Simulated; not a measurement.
System: Ti4C (slab).

```xyz
5
Lattice="2.9385 0.0000 0.0000 -1.4692 2.5448 0.0000 0.0000 0.0000 22.4046" Properties=species:S:1:pos:R:3 pbc="T T T"
Ti    1.4692    0.8483    3.9999
Ti    0.0000    1.6965    6.3253
Ti    1.4692    0.8483    8.7421
Ti    0.0000    1.6965   10.9045
C     0.0000    0.0000   11.8187
```

Relaxed with some atoms or directions held in place (force components of up to 1.3 eV/Å remain); computed without spin polarisation.

The calculation used DFT PBE, scalar-relativistic, plane waves, PAW.

### What will maps of the valence pseudo-density and electron localisation function show?

Ti–Ti (2.75 Å): the density is about 0.21 e/Å³ at the midpoint; the ELF is about 0.20 at the midpoint: no localised pair shows between them.
Ti–Ti (2.88 Å): the density is about 0.2 e/Å³ at the midpoint; the ELF is about 0.25 at the midpoint; no shared electron pair shows on this line.
Ti–Ti (2.95 Å): ρ is about 0.18 e/Å³ halfway; the ELF is about 0.25 at the midpoint: no localised pair shows between them.

### Does the calculation give a band gap?

It is metallic or semimetallic at this level of theory: no gap opens.

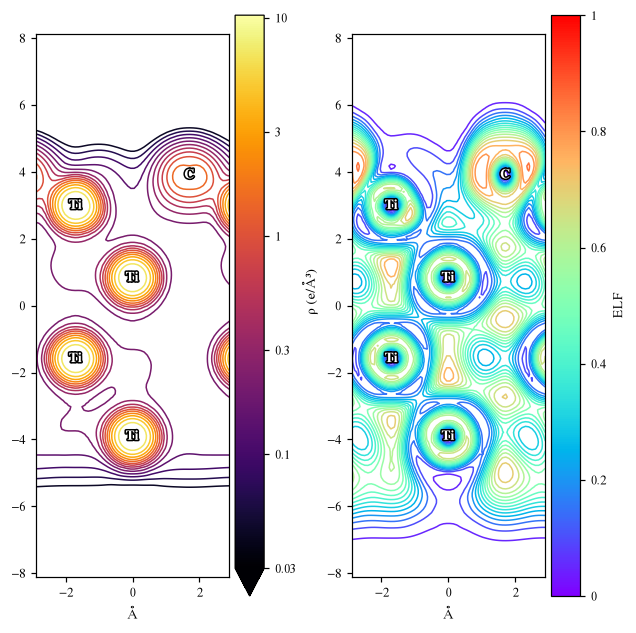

Computed valence pseudo-density and electron localisation function on the (110) plane of the calculation cell, a cut from vacuum to vacuum, in this order. 

The PBE relaxation behind this (5 atoms in its input) took 48 s on one thread of Arm Neoverse V1, with a peak memory of 0.37 GiB. The command was `dft run input.yaml --threads 1 --pin off --max-ram 3072MiB --backend cpu --events-out ev --progress --plain --runs-dir out`. The host was shared, so the time is rough. The program was a development build.
